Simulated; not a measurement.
# Calculations on SnSe

### A change

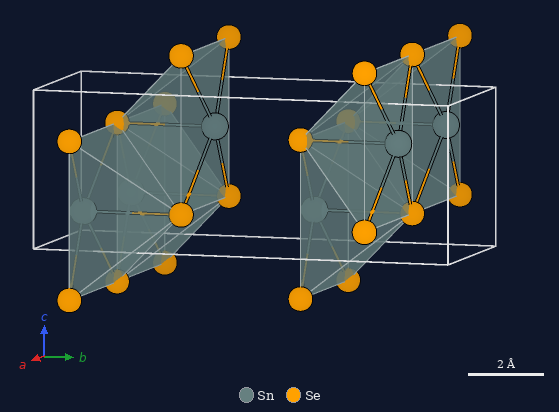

This is a symmetric starting cell of SnSe. Style: polyhedral. Shown: the conventional cell (2 times the calculation's cell), slightly off an axis. Lengths and directions refer to the drawn axes.

Level of theory: DFT PBEsol, scalar-relativistic, plane waves, PAW. Set-up: plane-wave cutoff 420 eV; k-point mesh 8 × 8 × 6; occupations gaussian; smearing width 0.05 eV; no spin polarisation.

Change: The cell is strained by +7.2 % along b, −0.2 % along c, −3.5 % along a (volume +3.2 %) and atoms are displaced by up to 0.09 Å (root mean square over those that move 0.06 Å) relative to the cell: Se3 0.09 Å along +b, Sn2 0.02 Å along +b. No relaxation follows. The starting cell wasn't computed here and needn't be at equilibrium, so the pressure needn't be due to the change alone.

Input
```yaml
crystal:
  lattice:
    - [2.0802646, -6.271480475, 0.0]
    - [2.0802646, 6.271480475, 0.0]
    - [0.0, 0.0, 4.30880266]
  atoms:
    - { symbol: Sn, position: [0.8814373237, 0.1185626763, 0.25] }
    - { symbol: Sn, position: [0.1185626763, 0.8814373237, 0.75] }
    - { symbol: Se, position: [0.6368946393, 0.3631053607, 0.25] }
    - { symbol: Se, position: [0.3631053607, 0.6368946393, 0.75] }
basis:
  ecutwfc: 420
kpoints:
  mp_grid: { grid: [8, 8, 6] }
hamiltonian:
  xc: pbesol
scf:
  occupations: { method: gaussian, width: 0.05 }
output:
  forces: true
  stress: true
  eigenvalues: true
```

What does the calculation give for the changed structure?

Answer. Some distances before and after: Se–Sn 2.762 → 3.067 Å, Se–Sn 3.063 → 3.004 Å. The space group stays Cmcm (No. 63). The pressure is −4.5 GPa (not all of it need come from the change, since the unchanged cell can be under pressure at this level too). The principal stresses (compression positive) are −2.5 GPa along a, −3.5 GPa along c, −7.5 GPa along b. The largest forces, 0.59 eV/Å, act on Sn1 and Sn2; on Sn1 it points along +b. The forces mostly point back along the displacements (cosine −0.79).

The changed structure in the same view:

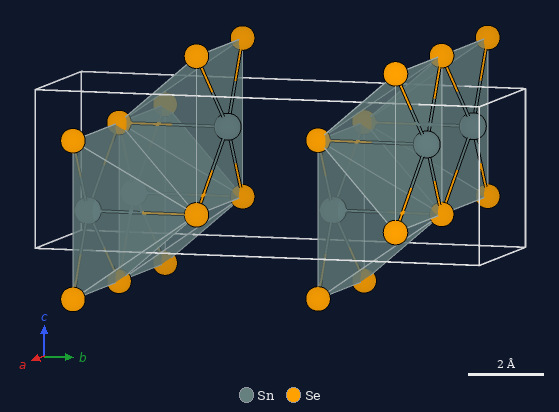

### A change

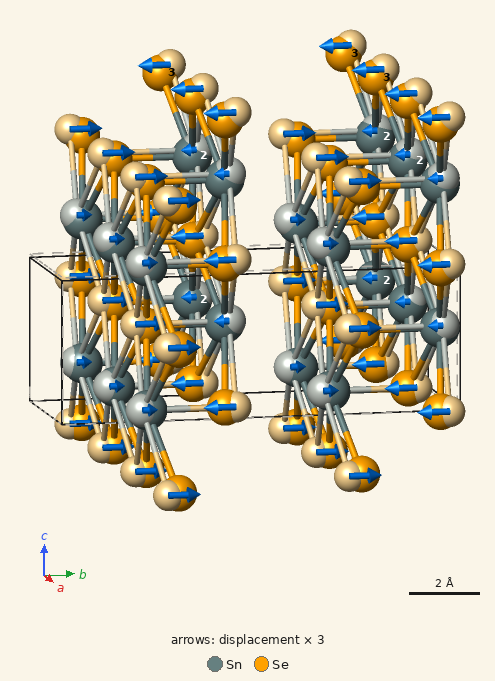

A symmetric starting cell of SnSe, drawn pale, and a changed version of it, drawn solid. The blue arrows show how the atoms are displaced (without the part that the change of the cell carries along), magnified 3 times. Besides, the cell is strained by +1.0 % along b, −1.7 % along a, −2.4 % along c (volume −3.1 %). A ball-and-stick model of the conventional cell (2 times the calculation's cell), repeated 2 × 1 × 2 with one cell outlined, seen slightly off an axis. Lengths and directions refer to the drawn axes.

All numbers below come from an electronic-structure code, DFT LDA, scalar-relativistic, plane waves, PAW. (plane-wave cutoff 420 eV; k-point mesh 8 × 8 × 6; occupations gaussian; smearing width 0.05 eV; no spin polarisation)

How are the atoms displaced, and what does the calculation give?

Answer. Atoms are displaced by up to 0.32 Å (root mean square over those that move 0.25 Å) relative to the cell. No relaxation follows. The starting cell wasn't computed here and needn't be at equilibrium, so the pressure needn't be due to the change alone. The pressure is 8.7 GPa (not all of it need come from the change, since the unchanged cell can be under pressure at this level too). The principal stresses (compression positive) are 28.2 GPa along b, −0.8 GPa along c, −1.1 GPa along a. The largest forces, 4.6 eV/Å, act on 2 Se atoms of the calculation's cell. The forces mostly point back along the displacements (cosine −0.96). Among the bonded contacts that change: Se–Sn 2.762 → 2.314 Å, Se–Sn 3.063 → 3.022 Å. The space group stays Cmcm (No. 63).

### Distortion

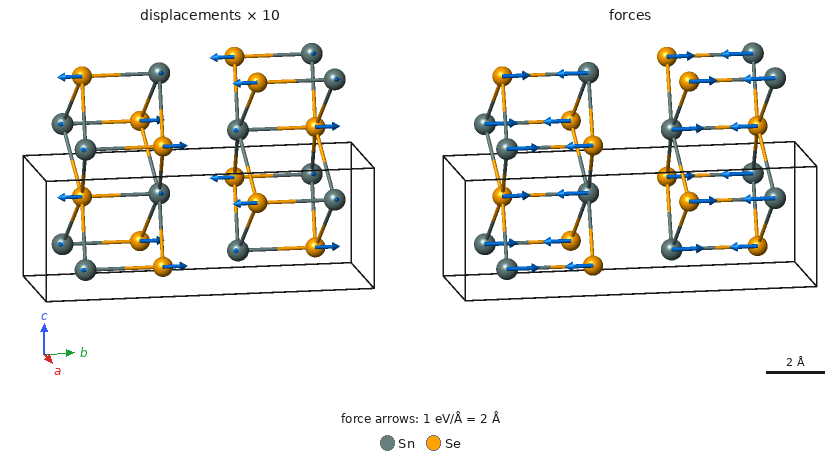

Left: a symmetric starting cell of SnSe, with blue arrows for the displacements applied to it (without the part that the change of the cell carries along). Right: the displaced structure with the computed forces. Besides, the cell is strained by +7.2 % along b, −0.2 % along c, −3.5 % along a (volume +3.2 %). Style: ball-and-stick. Shown: the conventional cell (2 times the calculation's cell), repeated 1 × 1 × 2 with one cell outlined, slightly off an axis. Lengths and directions refer to the drawn axes.

The calculation used DFT PBEsol, scalar-relativistic, plane waves, PAW. Set-up: plane-wave cutoff 420 eV; k-point mesh 8 × 8 × 6; occupations gaussian; smearing width 0.05 eV; no spin polarisation.

How do the forces relate to the distortion?

Answer. Atoms are displaced by up to 0.09 Å (root mean square over those that move 0.06 Å) relative to the cell. No relaxation follows. The starting cell wasn't computed here and needn't be at equilibrium, so the pressure needn't be due to the change alone. The pressure is −4.5 GPa (not all of it need come from the change, since the unchanged cell can be under pressure at this level too). The principal stresses (compression positive) are −2.5 GPa along a, −3.5 GPa along c, −7.5 GPa along b. The largest forces, 0.59 eV/Å, act on 2 Sn atoms of the calculation's cell. The forces mostly point back along the displacements (cosine −0.79). Near-neighbour distances before and after: Se–Sn 2.762 → 3.067 Å, Se–Sn 3.063 → 3.004 Å. The space group stays Cmcm (No. 63).

### Distortion

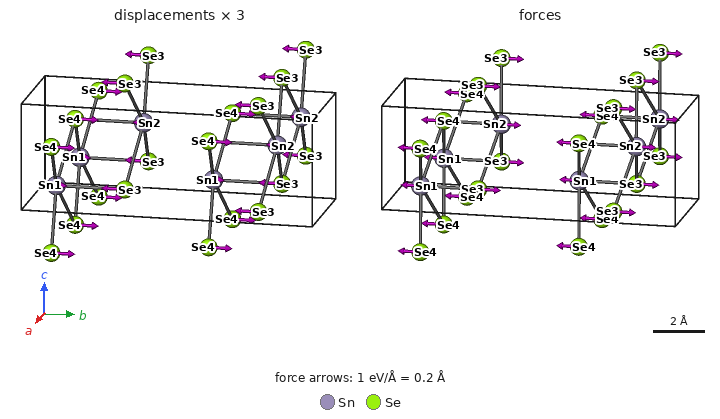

Left: a symmetric starting cell of SnSe, with purple arrows for the displacements applied to it (without the part that the change of the cell carries along). Right: the displaced structure with the computed forces. Besides, the cell is strained by +1.0 % along b, −1.7 % along a, −2.4 % along c (volume −3.1 %). A ball-and-stick model of the conventional cell (2 times the calculation's cell), seen slightly off an axis. Lengths and directions refer to the drawn axes.

The calculation used DFT LDA, scalar-relativistic, plane waves, PAW. Set-up: plane-wave cutoff 420 eV; k-point mesh 8 × 8 × 6; occupations gaussian; smearing width 0.05 eV; no spin polarisation.

Describe the distortion and the response.

Atoms are displaced by up to 0.32 Å (root mean square over those that move 0.25 Å) relative to the cell: Se3 0.32 Å along −b, Sn2 0.15 Å along −b. No relaxation follows. The starting cell wasn't computed here and needn't be at equilibrium, so the pressure needn't be due to the change alone. Among the bonded contacts that change: Se–Sn 2.762 → 2.314 Å, Se–Sn 3.063 → 3.022 Å. The space group stays Cmcm (No. 63). The pressure is 8.7 GPa (not all of it need come from the change, since the unchanged cell can be under pressure at this level too). The principal stresses (compression positive) are 28.2 GPa along b, −0.8 GPa along c, −1.1 GPa along a. The largest forces, 4.6 eV/Å, act on Se3 and Se4; on Se4 it points along −b. The forces mostly point back along the displacements (cosine −0.96).

Wall times with 4 atoms in the input: LDA single point, 24 s; PBEsol single point, 27 s. They ran on one thread (processor not recorded). This isn't a like-for-like benchmark. The program was a development build.
